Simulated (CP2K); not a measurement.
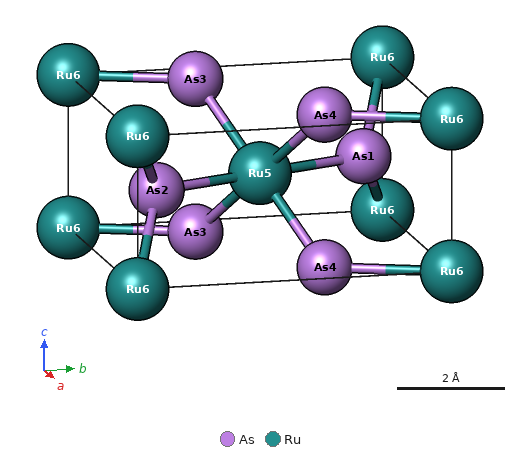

The structure as given in the input (ball-and-stick view of the cell of the calculation, seen slightly off an axis; atoms are numbered from 1 in the order of the input). An atom can appear more than once, as a periodic image. Near neighbours in the periodic cell (some may lie outside the picture): As has 1 As at 2.44 Å and 3 Ru at 2.41 to 2.43 Å; Ru has 6 As at 2.41 to 2.43 Å.

# Single-point calculation, with input and output: RuAs$_{2}$

The run: single-point calculation of RuAs$_{2}$ (6 atoms in the cell). Method and program: DFT, PBE, Gaussian and plane waves, basis DZVP-MOLOPT-SR-GTH, GTH potentials (CP2K 2026.2).

The structure derives from a Materials Project entry. The geometry comes from this level: r2SCAN (a point of a series of volumes). It belongs to a series of runs on one base structure; here: volume -6%.

What the program printed:
```
xtuy7i

 CP2K| version string:                                       CP2K version 2026.2
 CP2K|            -lib tblite libvori libbqb
 CP2K| Input file name                                                   run.inp

 GLOBAL| Force Environment number                                              1
 GLOBAL| Cholesky decomposition library                                ScaLAPACK
 GLOBAL| Direct generalized diagonalization requested                          F
 GLOBAL| Matrix multiplication library                                 ScaLAPACK

 GENERATE|  Preliminary Number of Bonds generated:                             0
 GENERATE|  Achieved consistency in connectivity generation.

 *******************************************************************************
 *******************************************************************************
 **                                                                           **
 **     #####                         ##              ##                      **
 **    ##   ##            ##          ##              ##                      **
 **   ##     ##                       ##            ######                    **
 **   ##     ##  ##   ##  ##   #####  ##  ##   ####   ##    #####    #####    **
 **   ##     ##  ##   ##  ##  ##      ## ##   ##      ##   ##   ##  ##   ##   **
 **   ##  ## ##  ##   ##  ##  ##      ####     ###    ##   ######   ######    **
 **    ##  ###   ##   ##  ##  ##      ## ##      ##   ##   ##       ##        **
 **     #######   #####   ##   #####  ##  ##  ####    ##    #####   ##        **
 **           ##                                                    ##        **
 **                                                                           **
 **                                                ... make the atoms dance   **
 **                                                                           **
 **                      J. Chem. Phys. 152, 194103 (2020)                    **
 **                                                                           **
 *******************************************************************************

 TOTAL NUMBERS AND MAXIMUM NUMBERS

  Total number of            - Atomic kinds:                                   2
                             - Atoms:                                          6
                             - Shell sets:                                     6
                             - Shells:                                        36
                             - Primitive Cartesian functions:                 30
                             - Cartesian basis functions:                    118
                             - Spherical basis functions:                    104

  Maximum angular momentum of- Orbital basis functions:                        3
                             - Local part of the GTH pseudopotential:          2
                             - Non-local part of the GTH pseudopotential:      4

 SCF PARAMETERS         Density guess:                                    ATOMIC
                        --------------------------------------------------------
                        max_scf:                                              80
                        max_scf_history:                                       0
                        max_diis:                                              4
                        --------------------------------------------------------
                        eps_scf:                                        1.00E-06
                        eps_scf_history:                                0.00E+00
                        eps_diis:                                       1.00E-01
                        eps_eigval:                                     1.00E-05
                        --------------------------------------------------------
                        level_shift [a.u.]:                             0.000000
                        added MOs                                        12    0
                        --------------------------------------------------------
                        Mixing method:                            BROYDEN_MIXING
                                                charge density mixing in g-space
                        --------------------------------------------------------
                        Smear method:                                FERMI_DIRAC
                        Electronic temperature [K]:                        232.0
                        Electronic temperature [a.u.]:                  7.35E-04
                        Accuracy threshold:                             1.00E-10
                        --------------------------------------------------------
                        No outer SCF

 Extrapolation method: initial_guess

 Number of electrons:                                                         52
 Number of occupied orbitals:                                                 26
 Number of molecular orbitals:                                                38

 Number of orbital functions:                                                104
 Number of independent orbital functions:                                    104

 SCF WAVEFUNCTION OPTIMIZATION

  ------------------------------------------------------------------------------
     1 NoMix/Diag. 0.30E+00    1.2     2.54173021      -216.0918772954 -2.16E+02
     2 Broy./Diag. 0.30E+00    1.5     0.10192231      -217.3183138373 -1.23E+00
     3 Broy./Diag. 0.30E+00    1.5     0.03633767      -214.6523199428  2.67E+00
     4 Broy./Diag. 0.30E+00    1.5     0.02188747      -214.8829406948 -2.31E-01
     5 Broy./Diag. 0.30E+00    1.5     0.00238817      -214.6627123169  2.20E-01
     6 Broy./Diag. 0.30E+00    1.5     0.00150303      -214.7237538591 -6.10E-02
     7 Broy./Diag. 0.30E+00    1.5     0.00011978      -214.7307010340 -6.95E-03
     8 Broy./Diag. 0.30E+00    1.5     0.00006762      -214.7331021184 -2.40E-03
     9 Broy./Diag. 0.30E+00    1.5     0.00001426      -214.7329411380  1.61E-04
    10 Broy./Diag. 0.30E+00    1.5     0.00000994      -214.7329748712 -3.37E-05
    11 Broy./Diag. 0.30E+00    1.5     0.00000825      -214.7328271960  1.48E-04
    12 Broy./Diag. 0.30E+00    1.5     0.00000586      -214.7327697408  5.75E-05
    13 Broy./Diag. 0.30E+00    1.5     0.00000176      -214.7327493850  2.04E-05
    14 Broy./Diag. 0.30E+00    1.5     0.00000035      -214.7327281301  2.13E-05

  *** SCF run converged in    14 steps ***

  Electronic density on regular grids:        -51.9999999981        0.0000000019
  Core density on regular grids:               51.9999999940       -0.0000000060
  Total charge density on r-space grids:       -0.0000000041
  Total charge density g-space grids:          -0.0000000041

  Overlap energy of the core charge distribution:               0.00000000681759
  Self energy of the core charge distribution:               -390.13861094881076
  Core Hamiltonian energy:                                     91.43411752275158
  Hartree energy:                                             110.90596820676627
  Exchange-correlation energy:                                -26.93420291716549
  Electronic entropic energy:                                  -0.00000000048682
  Fermi energy:                                                 0.39611664837943

  Total energy:                                              -214.73272813012764
  Total energy (extrapolated to T->0):                       -214.73272812988424

 ENERGY| Total FORCE_EVAL ( QS ) energy [hartree]           -214.732725920371024

 FORCES| Atomic forces [hartree/bohr]
 FORCES|   Atom     x               y               z               |f|
 FORCES|      1  6.41853255E-03 -5.36116707E-03 -1.33217819E-11   8.36299423E-03
 FORCES|      2 -6.41852954E-03  5.36118005E-03 -2.21505596E-11   8.36300024E-03
 FORCES|      3 -6.41851252E-03 -5.36118301E-03 -5.21809818E-11   8.36298907E-03
 FORCES|      4  6.41851768E-03  5.36115643E-03  3.97283895E-12   8.36297600E-03
 FORCES|      5 -6.81433859E-09 -1.99135395E-10  9.72732535E-10   6.88629609E-09
 FORCES|      6  6.41973583E-10  1.55902516E-08  8.13845762E-10   1.56246735E-08
 FORCES| Sum     1.99827614E-09  1.79253458E-09  1.70289781E-09
 FORCES| Total atomic force                                       3.17901694E-09

 STRESS| Analytical stress tensor [bar]
 STRESS|                        x                   y                   z
 STRESS|      x        1.96477213862E+05  -2.70831847117E-02   6.98868727966E-04
 STRESS|      y       -2.70831847117E-02   1.72495086750E+05   4.16928003527E-04
 STRESS|      z        6.98868727966E-04   4.16928003527E-04   1.45396053705E+05
 STRESS| 1/3 Trace                                             1.71456118105E+05
 STRESS| Determinant                                           4.92766913350E+15

 STRESS| Eigenvectors and eigenvalues of the analytical stress tensor [bar]
 STRESS|                        1                   2                   3
 STRESS| Eigenvalues   1.45396053705E+05   1.72495086750E+05   1.96477213862E+05
 STRESS|      x          -0.000000013682      0.000001129307      0.999999999999
 STRESS|      y          -0.000000015385      0.999999999999     -0.000001129307
 STRESS|      z           1.000000000000      0.000000015385      0.000000013682
```

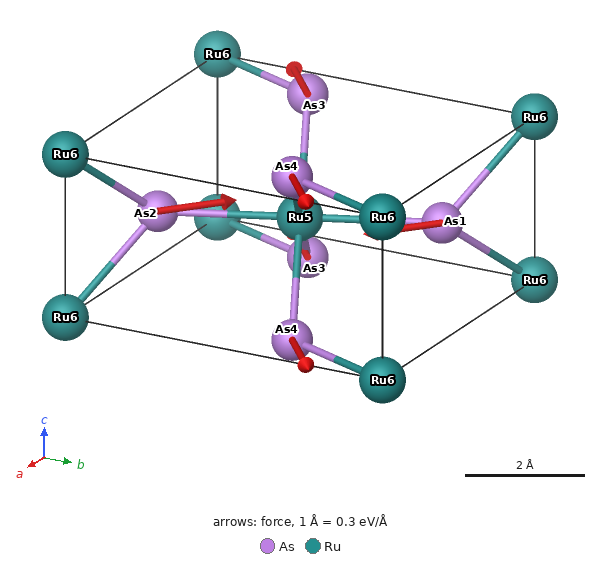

Forces on the atoms as red arrows (ball-and-stick view of the cell of the calculation, seen at an oblique angle; atoms are numbered from 1 in the order of the input). The largest act on all 4 As atoms (0.43 eV/Å). The geometry is not a stationary point of this energy.

This output came from the following input.

Input:
```
&GLOBAL
 PROJECT run
 RUN_TYPE ENERGY_FORCE
 PRINT_LEVEL LOW
&END GLOBAL
&FORCE_EVAL
 METHOD QS
 STRESS_TENSOR ANALYTICAL
 &DFT
  BASIS_SET_FILE_NAME BASIS_MOLOPT
  POTENTIAL_FILE_NAME GTH_POTENTIALS
  &QS
   EXTRAPOLATION USE_GUESS
  &END QS
  &MGRID
   CUTOFF 350
   REL_CUTOFF 50
  &END MGRID
  &XC
   &XC_FUNCTIONAL PBE
   &END XC_FUNCTIONAL
  &END XC
  &KPOINTS
   SCHEME MONKHORST-PACK 5 5 5
   SYMMETRY F
   FULL_GRID F
  &END KPOINTS
  &SCF
   ADDED_MOS 12
   EPS_SCF 1e-6
   MAX_SCF 80
   &DIAGONALIZATION
   &END DIAGONALIZATION
   &MIXING
    METHOD BROYDEN_MIXING
    ALPHA 0.3
   &END MIXING
   &SMEAR
    METHOD FERMI_DIRAC
    ELECTRONIC_TEMPERATURE [K] 232
   &END SMEAR
   &PRINT
    &ITERATION_INFO
    &END ITERATION_INFO
   &END PRINT
  &END SCF
 &END DFT
 &SUBSYS
  &CELL
   A 5.32463381 0.00000000 0.00000000
   B 0.00000000 6.07590918 0.00000000
   C 0.00000000 0.00000000 2.93895699
  &END CELL
  &COORD
   SCALED
   As 0.32913625 0.86672158 0.50000000
   As 0.67086375 0.13327842 0.50000000
   As 0.17086375 0.36672158 0.00000000
   As 0.82913625 0.63327842 0.00000000
   Ru 0.50000000 0.50000000 0.50000000
   Ru -0.00000000 -0.00000000 0.00000000
  &END COORD
  &KIND As
   BASIS_SET DZVP-MOLOPT-SR-GTH
   POTENTIAL GTH-PBE
  &END KIND
  &KIND Ru
   BASIS_SET DZVP-MOLOPT-SR-GTH
   POTENTIAL GTH-PBE
  &END KIND
 &END SUBSYS
 &PRINT
  &STRESS_TENSOR
  &END STRESS_TENSOR
  &FORCES
  &END FORCES
 &END PRINT
&END FORCE_EVAL
```

Command:
```bash
cp2k.psmp -i run.inp
```

Results in brief:

```tsv
quantity	value
outcome	converged
space group (tolerance 0.01 Å)	Pnnm (58)
free energy	−5843.1751 eV
pressure	17.15 GPa
largest force (length of the vector)	0.430 eV/Å
hardware	2 threads of Arm Neoverse V2, 24 GiB of memory available, shared host
wall time	25 s (CPU time 42 s)
peak memory	0.35 GiB
```

Remarks:

The cell is under a pressure of 17.1 GPa at this level, so it is not at its volume of zero pressure.
